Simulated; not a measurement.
# Calculations on Be₂B

### A change

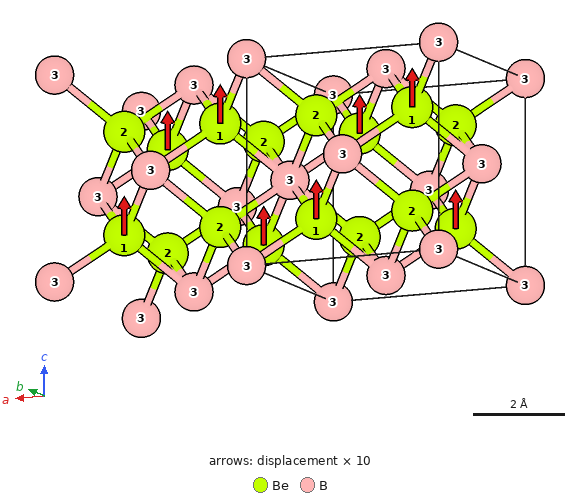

A symmetric starting cell of Be2B. The red arrows show how the atoms are displaced, magnified 10 times. A ball-and-stick model of the conventional cell (4 times the calculation's cell), repeated 2 × 1 × 1 with one cell outlined, seen from a free direction. Lengths and directions refer to the drawn axes.

These are results of DFT PBE, scalar-relativistic, plane waves, PAW, not measurements. (plane-wave cutoff 420 eV; k-point mesh 14 × 14 × 14; occupations gaussian; smearing width 0.1 eV; no spin polarisation)

Describe the change and its computed effect.

Answer. A single atom, Be1, is moved by 0.09 Å along +c. No relaxation follows. The starting cell wasn't computed here and needn't be at equilibrium, so the pressure needn't be due to the change alone. The pressure is −8.1 GPa (not all of it need come from the change, since the unchanged cell can be under pressure at this level too). The principal stresses (compression positive) are −7.0 GPa along [1 −1 0], −7.7 GPa along c, −9.7 GPa along [1 1 0]. The largest force is 0.51 eV/Å, on Be1, along −c. The forces mostly point back along the displacements (cosine −0.76). Near-neighbour distances before and after: B–Be 2.022 → 1.972 to 2.075 Å. The space group (tolerance 0.01 Å) goes from Fm-3m (No. 225) to Imm2 (No. 44).

### A change

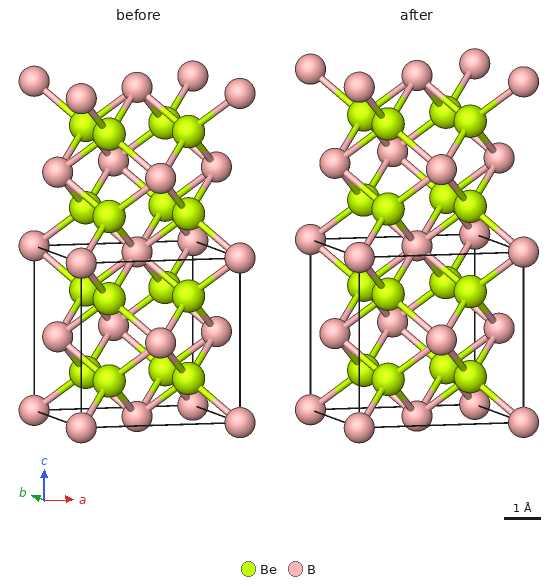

Left: a symmetric starting cell of Be2B. Right: the same structure after one change, at the same scale. A ball-and-stick model of the conventional cell (4 times the calculation's cell), repeated 1 × 1 × 2 with one cell outlined, seen slightly off an axis. Lengths and directions refer to the drawn axes.

Level of theory: DFT PBE, scalar-relativistic, plane waves, PAW. (plane-wave cutoff 420 eV; k-point mesh 16 × 16 × 16; occupations gaussian; smearing width 0.1 eV; no spin polarisation)

Q: Which change leads from the left to the right?

A: All lengths are scaled by +3.5 % (volume +10.8 %), the atoms keeping their fractional coordinates. No relaxation follows. The starting cell wasn't computed here and needn't be at equilibrium, so the pressure needn't be due to the change alone.

Q: What does the change do?

A: The pressure is −18.4 GPa (not all of it need come from the change, since the unchanged cell can be under pressure at this level too). All forces vanish by symmetry. Near-neighbour distances before and after: B–Be 2.022 → 2.093 Å. The space group stays Fm-3m (No. 225).

### Distortion

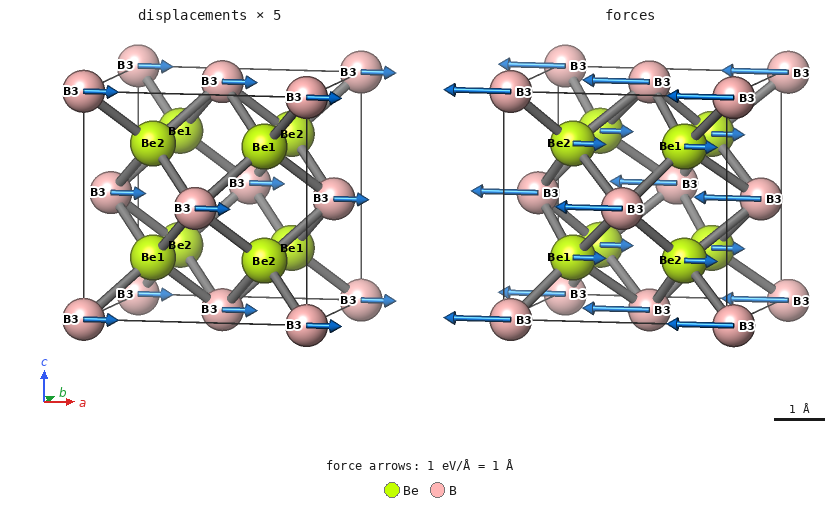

Left: a symmetric starting cell of Be2B, with blue arrows for the displacements applied to it. Right: the displaced structure with the computed forces. A ball-and-stick model of the conventional cell (4 times the calculation's cell), seen slightly off an axis. Lengths and directions refer to the drawn axes.

Theory: DFT PBE, scalar-relativistic, plane waves, PAW. Set-up: plane-wave cutoff 420 eV; k-point mesh 14 × 14 × 14; occupations gaussian; smearing width 0.1 eV; no spin polarisation.

Describe the distortion and the response.

Answer. A single atom, B3, is moved by 0.15 Å along +a. No relaxation follows. The starting cell wasn't computed here and needn't be at equilibrium, so the pressure needn't be due to the change alone. The pressure is −6.9 GPa (not all of it need come from the change, since the unchanged cell can be under pressure at this level too). The principal stresses (compression positive) are −8.5 GPa along a and −6.2 GPa across it. The largest force is 1.4 eV/Å, on B3, along −a. The forces mostly point back along the displacements (cosine −0.82). Some distances before and after: B–Be 2.022 → 1.939 to 2.112 Å. The space group (tolerance 0.01 Å) goes from Fm-3m (No. 225) to I4mm (No. 107).

Cost: 3 timed runs behind this (PBE single point; inputs of 3 atoms) took 5.5 to 12 s of wall time each, on one thread (processor not recorded). Launch command: `dft run input.yaml --threads 1 --pin off --max-ram 1331MiB --backend cpu --events-out ev --progress --plain --runs-dir out`. The program was a development build.
